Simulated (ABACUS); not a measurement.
BaZn₂As₂: band-structure run (part 2 of 2)

Continued. System: BaZn₂As₂ (I4/mmm, 5 atoms in the cell). Method: Kohn-Sham DFT of a periodic cell, LDA, PseudoDojo NC SR 0.4.1 LDA standard, no spin polarisation (ABACUS 3.10.1); cutoff 1142.88 eV, fermi-dirac of 0.05 eV. The structure derives from a Materials Project entry. It belongs to a series of runs on one base structure; here: bands on the converged density.

Geometry of the input (Å; fractional positions):
```
-2.0538  2.0538  6.8110
2.0538  -2.0538  6.8110
2.0538  2.0538  -6.8110
Ba 0.0000  0.0000  0.0000
As 0.3614  0.3614  0.0000
As 0.6386  0.6386  -0.0000
Zn 0.2500  0.7500  0.5000
Zn 0.7500  0.2500  0.5000
```

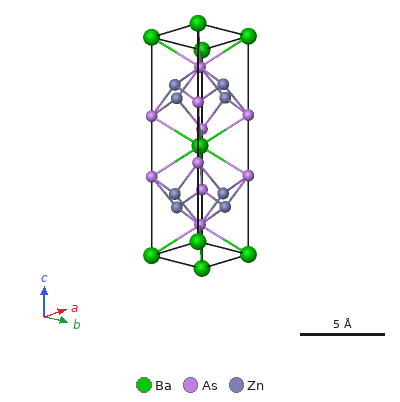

**Figure 1.** The structure as given in the input (ball-and-stick view of the cell 2 times as large as that of the calculation, set on its symmetry axes, seen at an oblique angle). An atom can appear more than once, as a periodic image.

Output, continued:
```
----------------------------------------------------------
 E_KohnSham     -1316.1642583184     -17907.3334170743
 E_KS(sigma->0) -1316.1637890862     -17907.3270328432
 E_Harris       -1316.1642583184     -17907.3334170743
 E_band         -121.3127803898      -1650.5450535239
 E_one_elec     -1111.8621875608     -15127.6611415719
 E_Hartree      582.6801842876       7927.7706180011
 E_xc           -195.4231353625      -2658.8681619552
 E_Ewald        -591.5581812183      -8048.5619630861
 E_entropy(-TS) -0.0009384643        -0.0127684623
 E_descf        0.0000000000         0.0000000000
 E_exx          0.0000000000         0.0000000000
 E_Fermi        0.8050031757         10.9526300971
----------------------------------------------------------

 charge density convergence is achieved
 final etot is -17907.333417 eV
 EFERMI = 10.952630097 eV

 STATE ENERGY(eV) AND OCCUPATIONS    NSPIN == 1
 1/17 kpoint (Cartesian) = 0.0000 0.0000 0.0000 (10065 pws)
       1       -114.518      0.0294118
       2       -114.517      0.0294118
       3       -69.1372      0.0294118
       4       -69.1372      0.0294118
       5       -69.1313      0.0294118
       6       -69.1313      0.0294118
       7       -69.1249      0.0294118
       8       -69.1240      0.0294118
       9       -24.1543      0.0294118
      10       -24.1543      0.0294118
      11       -24.1541      0.0294118
      12       -24.1541      0.0294118
      13       -24.1508      0.0294118
      14       -24.1505      0.0294118
      15       -24.1464      0.0294118
      16       -24.1463      0.0294118
      17       -24.1461      0.0294118
      18       -24.1452      0.0294118
      19       -17.3844      0.0294118
      20       -2.75048      0.0294118
      21       -2.30290      0.0294118
      22       -2.30290      0.0294118
      23       -1.10261      0.0294118
      24       0.505772      0.0294118
      25        3.25106      0.0294118
      26        3.30563      0.0294118
      27        3.38160      0.0294118
      28        3.38160      0.0294118
      29        3.57027      0.0294118
      30        3.74403      0.0294118
      31        3.74403      0.0294118
      32        3.81874      0.0294118
      33        3.89957      0.0294118
      34        4.11554      0.0294118
      35        5.89873      0.0294118
      36        8.54936      0.0294118
      37        8.54936      0.0294118
      38        10.9016      0.0216221
      39        10.9016      0.0216221
      40        11.1359    0.000734148
      41        11.2441    8.61374e-05
      42        11.6017    6.77018e-08
      43        12.1047    2.89326e-12
      44        13.1299    3.60918e-21
      45        13.6154    2.18691e-25
      46        14.8982    1.57569e-36
      47        14.8982    1.57569e-36
      48        15.6408    5.59421e-43
      49        16.3999    1.42522e-49
      50        17.8250    5.96783e-62
      51        17.8250    5.96783e-62
      52        18.3391    2.04387e-66
      53        19.2210    4.46961e-74
      54        19.2210    4.46960e-74

 2/17 kpoint (Cartesian) = 0.020288 0.020288 0.0000 (10090 pws)
       1       -114.518      0.0294118
       2       -114.517      0.0294118
       3       -69.1372      0.0294118
       4       -69.1367      0.0294118
       5       -69.1317      0.0294118
       6       -69.1313      0.0294118
       7       -69.1249      0.0294118
       8       -69.1240      0.0294118
       9       -24.1543      0.0294118
      10       -24.1543      0.0294118
      11       -24.1542      0.0294118
      12       -24.1541      0.0294118
      13       -24.1507      0.0294118
      14       -24.1504      0.0294118
      15       -24.1465      0.0294118
      16       -24.1463      0.0294118
      17       -24.1462      0.0294118
      18       -24.1452      0.0294118
      19       -17.3789      0.0294118
      20       -2.72264      0.0294118
      21       -2.38903      0.0294118
      22       -2.33800      0.0294118
      23      -0.967014      0.0294118
      24       0.480059      0.0294118
      25        3.26037      0.0294118
      26        3.34129      0.0294118
      27        3.38214      0.0294118
      28        3.40527      0.0294118
      29        3.53457      0.0294118
      30        3.74594      0.0294118
      31        3.79692      0.0294118
      32        3.80910      0.0294118
      33        3.88341      0.0294118
      34        4.07039      0.0294118
      35        5.97684      0.0294118
      36        8.10453      0.0294118
      37        8.44091      0.0294118
      38        10.1824      0.0294118
      39        10.3441      0.0294116
      40        10.9924     0.00914469
      41        11.8997    1.74783e-10
      42        12.2478    1.65446e-13
      43        12.8192    1.80238e-18
      44        13.4073    1.40406e-23
      45        13.6990    4.11322e-26
      46        14.6951    9.16341e-35
      47        15.3803    1.02482e-40
      48        15.5723    2.19868e-42
      49        16.4590    4.36978e-50
      50        16.7867    6.23102e-53
      51        17.3052    1.95456e-57
      52        17.8872    1.71987e-62
      53        18.3713    1.07335e-66
      54        19.3425    3.93907e-75

 3/17 kpoint (Cartesian) = 0.040575 0.040575 0.0000 (10092 pws)
       1       -114.518      0.0294118
       2       -114.517      0.0294118
       3       -69.1373      0.0294118
       4       -69.1356      0.0294118
       5       -69.1329      0.0294118
       6       -69.1312      0.0294118
       7       -69.1248      0.0294118
       8       -69.1241      0.0294118
       9       -24.1544      0.0294118
      10       -24.1544      0.0294118
      11       -24.1542      0.0294118
      12       -24.1541      0.0294118
      13       -24.1503      0.0294118
      14       -24.1501      0.0294118
      15       -24.1465      0.0294118
      16       -24.1463      0.0294118
      17       -24.1462      0.0294118
      18       -24.1451      0.0294118
      19       -17.3638      0.0294118
      20       -2.64993      0.0294118
      21       -2.55643      0.0294118
      22       -2.43212      0.0294118
      23      -0.653086      0.0294118
      24       0.422990      0.0294118
      25        3.25560      0.0294118
      26        3.40355      0.0294118
      27        3.44798      0.0294118
      28        3.47173      0.0294118
      29        3.49720      0.0294118
      30        3.74871      0.0294118
      31        3.77604      0.0294118
      32        3.84022      0.0294118
      33        3.88012      0.0294118
      34        3.94846      0.0294118
      35        6.10481      0.0294118
      36        7.34050      0.0294118
      37        8.15277      0.0294118
      38        9.37844      0.0294118
      39        9.72543      0.0294118
      40        10.7653      0.0287341
      41        12.8005    2.61806e-18
      42        13.2925    1.39581e-22
      43        13.3016    1.16229e-22
      44        13.8512    1.95822e-27
      45        14.0630    2.83110e-29
      46        14.5974    6.45761e-34
      47        15.1784    5.80429e-39
      48        15.3059    4.52980e-40
      49        16.4006    1.40583e-49
      50        16.5686    4.88170e-51
      51        16.7309    1.90140e-52
      52        17.8592    3.00950e-62
      53        18.1120    1.92051e-64
      54        19.6677    5.89305e-78

 4/17 kpoint (Cartesian) = 0.060863 0.060863 0.0000 (10094 pws)
       1       -114.518      0.0294118
       2       -114.517      0.0294118
       3       -69.1374      0.0294118
       4       -69.1345      0.0294118
       5       -69.1340      0.0294118
       6       -69.1311      0.0294118
       7       -69.1247      0.0294118
       8       -69.1242      0.0294118
       9       -24.1546      0.0294118
      10       -24.1545      0.0294118
      11       -24.1542      0.0294118
      12       -24.1541      0.0294118
      13       -24.1499      0.0294118
      14       -24.1498      0.0294118
      15       -24.1466      0.0294118
      16       -24.1464      0.0294118
      17       -24.1460      0.0294118
      18       -24.1449      0.0294118
      19       -17.3433      0.0294118
      20       -2.69675      0.0294118
      21       -2.56053      0.0294118
      22       -2.55672      0.0294118
      23      -0.292944      0.0294118
      24       0.379011      0.0294118
      25        3.23407      0.0294118
      26        3.46175      0.0294118
      27        3.49626      0.0294118
      28        3.56569      0.0294118
      29        3.59202      0.0294118
      30        3.66568      0.0294118
      31        3.74458      0.0294118
      32        3.78518      0.0294118
      33        3.83758      0.0294118
      34        3.94102      0.0294118
      35        6.05365      0.0294118
      36        6.69853      0.0294118
      37        7.80354      0.0294118
      38        8.99648      0.0294118
      39        9.18106      0.0294118
      40        10.5270      0.0294059
      41        12.8073    2.28368e-18
      42        13.2402    3.96738e-22
      43        13.6146    2.22494e-25
      44        13.6372    1.41367e-25
      45        13.7899    6.66609e-27
      46        14.5359    2.21059e-33
      47        15.7747    3.84123e-44
      48        15.8701    5.70063e-45
      49        17.3489    8.14852e-58
      50        17.4385    1.35906e-58
      51        18.0242    1.11054e-63
      52        18.0773    3.83871e-64
      53        18.5539    2.78241e-68
      54        20.0064    6.73364e-81

 5/17 kpoint (Cartesian) = 0.081151 0.081151 0.0000 (10108 pws)
       1       -114.518      0.0294118
       2       -114.518      0.0294118
       3       -69.1375      0.0294118
       4       -69.1361      0.0294118
       5       -69.1324      0.0294118
       6       -69.1310      0.0294118
       7       -69.1246      0.0294118
       8       -69.1243      0.0294118
       9       -24.1549      0.0294118
      10       -24.1546      0.0294118
      11       -24.1542      0.0294118
      12       -24.1540      0.0294118
      13       -24.1495      0.0294118
      14       -24.1495      0.0294118
      15       -24.1468      0.0294118
      16       -24.1466      0.0294118
      17       -24.1459      0.0294118
      18       -24.1447      0.0294118
      19       -17.3232      0.0294118
      20       -2.77291      0.0294118
      21       -2.67706      0.0294118
      22       -2.48587      0.0294118
      23     0.00700988      0.0294118
      24       0.379530      0.0294118
      25        3.22926      0.0294118
      26        3.46842      0.0294118
      27        3.53167      0.0294118
      28        3.54748      0.0294118
      29        3.64769      0.0294118
      30        3.72126      0.0294118
      31        3.72937      0.0294118
      32        3.75160      0.0294118
      33        3.81543      0.0294118
      34        3.95820      0.0294118
      35        5.89357      0.0294118
      36        6.26529      0.0294118
      37        7.56679      0.0294118
      38        8.62414      0.0294118
      39        8.74153      0.0294118
      40        9.95187      0.0294118
      41        12.5261    6.33211e-16
      42        12.7683    4.98647e-18
      43        12.8855    4.78779e-19
      44        13.3657    3.22601e-23
      45        14.8434    4.71431e-36
      46        15.1612    8.18487e-39
      47        16.9344    3.24589e-54
      48        17.3477    8.35687e-58
      49        18.0685    4.57736e-64
      50        18.2597    1.00066e-65
      51        18.9125    2.13843e-71
      52        18.9392    1.25431e-71
      53        19.4609    3.69012e-76
      54        19.7525    1.08061e-78

 6/17 kpoint (Cartesian) = 0.10144 0.10144 0.0000 (10074 pws)
       1       -114.518      0.0294118
       2       -114.518      0.0294118
       3       -69.1376      0.0294118
       4       -69.1372      0.0294118
       5       -69.1313      0.0294118
       6       -69.1309      0.0294118
       7       -69.1245      0.0294118
       8       -69.1244      0.0294118
       9       -24.1550      0.0294118
      10       -24.1547      0.0294118
      11       -24.1542      0.0294118
      12       -24.1539      0.0294118
      13       -24.1492      0.0294118
      14       -24.1492      0.0294118
      15       -24.1468      0.0294118
      16       -24.1467      0.0294118
      17       -24.1458      0.0294118
      18       -24.1446      0.0294118
      19       -17.3085      0.0294118
      20       -2.79583      0.0294118
      21       -2.76265      0.0294118
      22       -2.44250      0.0294118
      23       0.176797      0.0294118
      24       0.412011      0.0294118
      25        3.24664      0.0294118
      26        3.30485      0.0294118
      27        3.59495      0.0294118
      28        3.64954      0.0294118
      29        3.65091      0.0294118
      30        3.69773      0.0294118
      31        3.79093      0.0294118
      32        3.79801      0.0294118
      33        3.81653      0.0294118
      34        3.92077      0.0294118
      35        5.96365      0.0294118
      36        6.02614      0.0294118
      37        7.56630      0.0294118
      38        7.85608      0.0294118
      39        8.45023      0.0294118
      40        9.16363      0.0294118
      41        12.1827    6.08593e-13
      42        12.6405    6.42210e-17
      43        13.1854    1.18853e-21
      44        13.9178    5.17201e-28
      45        15.5292    5.20766e-42
      46        15.9606    9.33524e-46
      47        16.4298    7.84217e-50
      48        17.9344    6.68694e-63
      49        18.1088    2.04564e-64
      50        18.3307    2.41740e-66
      51        19.2406    3.02116e-74
      52        19.8084    3.53655e-79
      53        20.0181    5.32721e-81
      54        20.1500    3.81071e-82

[... levels at 11 further k points ...]

 --------------------------------------------
 !FINAL_ETOT_IS -17907.33341707431 eV
 --------------------------------------------

 Output bands in file: OUT.BaZn2As2/BANDS_1.dat
```

Standard output:
```
ABACUS
v3.10.1

               Atomic-orbital Based Ab-initio Computation at UStc

 dft_functional readin is: pz
 dft_functional in pseudopot file is: SLAPWNOGXNOGC
 Please make sure this is what you need
 dft_functional readin is: pz
 dft_functional in pseudopot file is: SLAPWNOGXNOGC
 Please make sure this is what you need
 dft_functional readin is: pz
 dft_functional in pseudopot file is: SLAPWNOGXNOGC
 Please make sure this is what you need

%%%%%%%%%%%%%%%%%%%%%%%%%%%%%%%%%%%%%%%%%%%%%%%%%%%%%%%%%%%%%%%%%%%%%%%%%%%%%%%%%%%%%%%%%%%%%%%%%%%%%%%%%
 Warning: the number of valence electrons in pseudopotential > 2 for Ba: [Xe] 6s2
 Warning: the number of valence electrons in pseudopotential > 5 for As: [Ar] 3d10 4s2 4p3
 Warning: the number of valence electrons in pseudopotential > 12 for Zn: [Ar] 3d10 4s2
 Pseudopotentials with additional electrons can yield (more) accurate outcomes, but may be less efficient.
 If you're confident that your chosen pseudopotential is appropriate, you can safely ignore this warning.
%%%%%%%%%%%%%%%%%%%%%%%%%%%%%%%%%%%%%%%%%%%%%%%%%%%%%%%%%%%%%%%%%%%%%%%%%%%%%%%%%%%%%%%%%%%%%%%%%%%%%%%%%

 UNIFORM GRID DIM        : 81 * 81 * 81
 UNIFORM GRID DIM(BIG)   : 81 * 81 * 81
 ---------------------------------------------------------
 ---------------------------------------------------------
 SPIN    KPOINTS         PROCESSORS  THREADS
 1       68              4           4
 ---------------------------------------------------------
 Use plane wave basis
 ---------------------------------------------------------
 ELEMENT NATOM       XC
 Ba      1
 As      2
 Zn      2
 ---------------------------------------------------------
 Initial plane wave basis and FFT box
 ---------------------------------------------------------
 -------------------------------------------
 NONSELF-CONSISTENT :
 -------------------------------------------
 START CHARGE      : file
 ITER       ETOT/eV          EDIFF/eV         DRHO     TIME/s
 DA1     -1.79073334e+04   0.00000000e+00   0.0000e+00  59.08
```
